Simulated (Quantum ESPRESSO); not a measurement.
**A series of single points on Co**

System: Co (P6₃/mmc, 4 atoms in the cell).
Method: Kohn-Sham DFT of a periodic cell, PBEsol, GBRV 1.5 PBEsol, spin-polarised (Quantum ESPRESSO 7.5).

The 7 runs differ only in the geometry, by an even scaling of the cell at fixed fractional positions. The structure derives from a Materials Project entry.

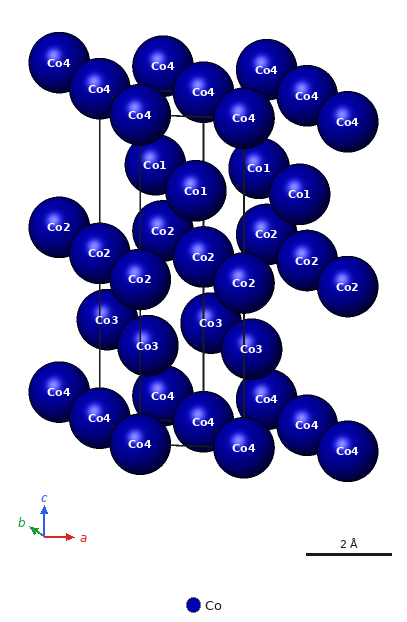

Figure 1. The structure of run 4 (spheres-only view of the cell of the calculation, repeated 2 × 2 × 1, seen slightly off an axis; atoms are numbered from 1 in the order of the input). An atom can appear more than once, as a periodic image.

**Input of run 4**
```
&CONTROL
  calculation = 'scf'
  prefix = 'pwscf'
  outdir = './tmp'
  pseudo_dir = './pseudo'
  tprnfor = .true.
  tstress = .true.
  disk_io = 'nowf'
/
&SYSTEM
  ibrav = 0
  nat = 4
  ntyp = 1
  ecutwfc = 56
  ecutrho = 448
  nbnd = 48
  occupations = 'smearing'
  smearing = 'fd'
  degauss = 0.00367493
  nspin = 2
  starting_magnetization(1) = 0.1176
/
&ELECTRONS
  conv_thr = 8d-10
  electron_maxstep = 120
  mixing_beta = 0.3
/
ATOMIC_SPECIES
Co    58.9332 co_pbesol_v1.2.uspp.F.UPF
CELL_PARAMETERS angstrom
   2.4705617809    0.0000000000    0.0000000000
  -1.2352808905    2.1395692639    0.0000000000
   0.0000000000    0.0000000000    8.0882338000
ATOMIC_POSITIONS crystal
Co     0.6666666667    0.3333333333    0.7500000000
Co     0.0000000000    0.0000000000    0.5000000000
Co     0.3333333333    0.6666666667    0.2500000000
Co     0.0000000000    0.0000000000    0.0000000000
K_POINTS automatic
12 12 4 0 0 0
```

Command:
```bash
OMP_NUM_THREADS=1 mpirun -n 2 pw.x -nk 2 -in pw.in > pw.out
```

Run 3 differs from it as follows:
```diff
-   2.4705617809    0.0000000000    0.0000000000
-  -1.2352808905    2.1395692639    0.0000000000
-   0.0000000000    0.0000000000    8.0882338000
+   2.4539803297    0.0000000000    0.0000000000
+  -1.2269901649    2.1252093060    0.0000000000
+   0.0000000000    0.0000000000    8.0339487160
```

**Results, with one run withheld**

| run | volume per atom (Å³) | free energy per atom, from the lowest run given (meV) | pressure (GPa) |
| --- | --- | --- | --- |
| 1 | 10.047 | 9.31 | 9.66 |
| 2 | 10.261 | 0.00 | 4.11 |
| 3 | 10.475 | ? | ? |
| 4 | 10.688 | 2.05 | −5.54 |
| 5 | 10.902 | 11.99 | −9.56 |
| 6 | 11.116 | 27.04 | −13.17 |
| 7 | 11.330 | 46.66 | −16.42 |

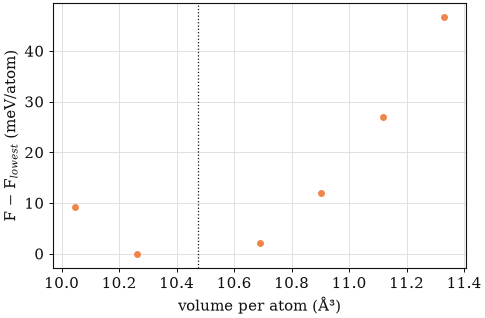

Figure 2. Free energy per atom of the runs given; the dotted line marks run 3.

Estimate the energy of run 3 from the others.

A cubic polynomial in V^(−2/3) (the Birch–Murnaghan form), fitted to the 6 runs given, misses them by under 0.01 meV per atom. With x = V^(−2/3) − 0.20584 Å⁻², it reads F = 2.7466 − 2811.7 x + 3.9303e+05 x² + 4.5826e+05 x³ (meV per atom). At run 3 it gives −2.16 meV per atom, and the run itself gives −2.19. The slope of the fit gives a pressure −dF/dV of −0.87 GPa there, and the run prints −0.97 GPa. The two needn't agree exactly: the fit is approximate, and the printed stress is taken on a finite basis. The fit has its minimum at 10.436 Å³ per atom, where V d²F/dV² gives 238 GPa. Cell shape and fractional positions are held, so this is the stiffness under even scaling; the relaxed bulk modulus wasn't computed.

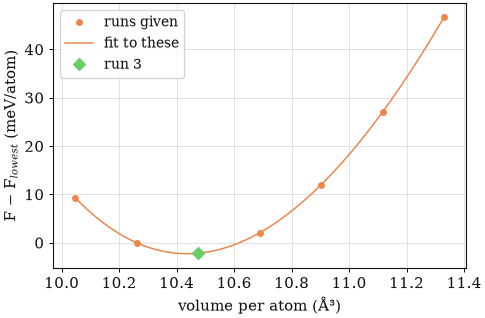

Figure 3. The fit and the withheld run.

**Some lines of the output (run 3)**
```
[...]
     total energy              =   -1193.09429160 Ry
     total energy              =   -1193.09537935 Ry
     total energy              =   -1193.09575325 Ry
     total energy              =   -1193.09584496 Ry
     total energy              =   -1193.09586645 Ry
     total energy              =   -1193.09586768 Ry
     total energy              =   -1193.09586942 Ry
     total energy              =   -1193.09586949 Ry
     total energy              =   -1193.09586950 Ry
     the Fermi energy is    19.1677 ev
!    total energy              =   -1193.09586950 Ry
     The total energy is F=E-TS. E is the sum of the following terms:
     Computing stress (Cartesian axis) and pressure
          total   stress  (Ry/bohr**3)                   (kbar)     P=       -9.67
```

Run times: 7 timed runs behind this (PBEsol single point; inputs of 4 atoms) needed 2.4 to 2.7 min of wall time each (median 2.6 min), on 2 MPI ranks of Arm Neoverse V1. The hosts were shared, so the times are rough.
